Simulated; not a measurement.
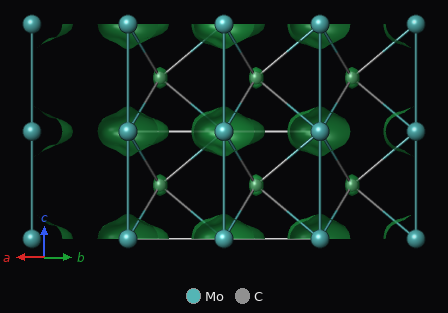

Figure. MoC. Density of the Kohn–Sham states from −1.2 to 0.0 eV about the Fermi level (the filled states just under the Fermi level), scaled to one electron a cell: green surface at 0.1 1/Å³, in the conventional cell, repeated, seen along [110].

Space group P-6m2. The cell comes from a database of computed structures, not from a measurement.

Theory: DFT PBE, scalar-relativistic, plane waves, PAW.

The plotted fields are those of the smooth pseudo-waves, so they aren't physical inside the PAW spheres.

```yaml
crystal:
  lattice:
    - [2.91199, 0.00000, 0.00000]
    - [-1.45600, 2.52186, 0.00000]
    - [0.00000, 0.00000, 2.82038]
  atoms:
    - { symbol: Mo, position: [0.00000, 0.00000, 0.00000] }
    - { symbol: C, position: [0.33333, 0.66667, 0.50000] }
```

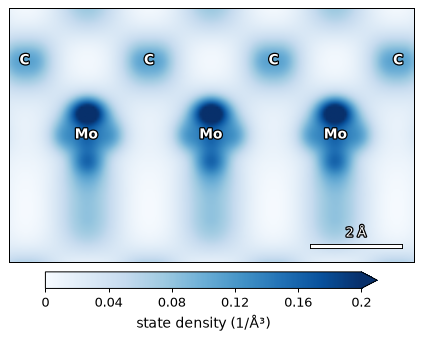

Second picture: a map on the (110) plane of the conventional cell.

> Describe these states.

Löwdin projections on the PAW files' atomic orbitals give Mo 4d (75 %) and C 2p (25 %).
In space (atomic cells sized by Bader volumes) the density divides as Mo about 70 % and C about 30 %.

Run time: 5 s on 1 thread of Intel(R) Xeon(R) Platinum 8259CL CPU @ 2.50GHz (Skylake/Cascade Lake), with other jobs on the host, peak memory 0.41 GiB.
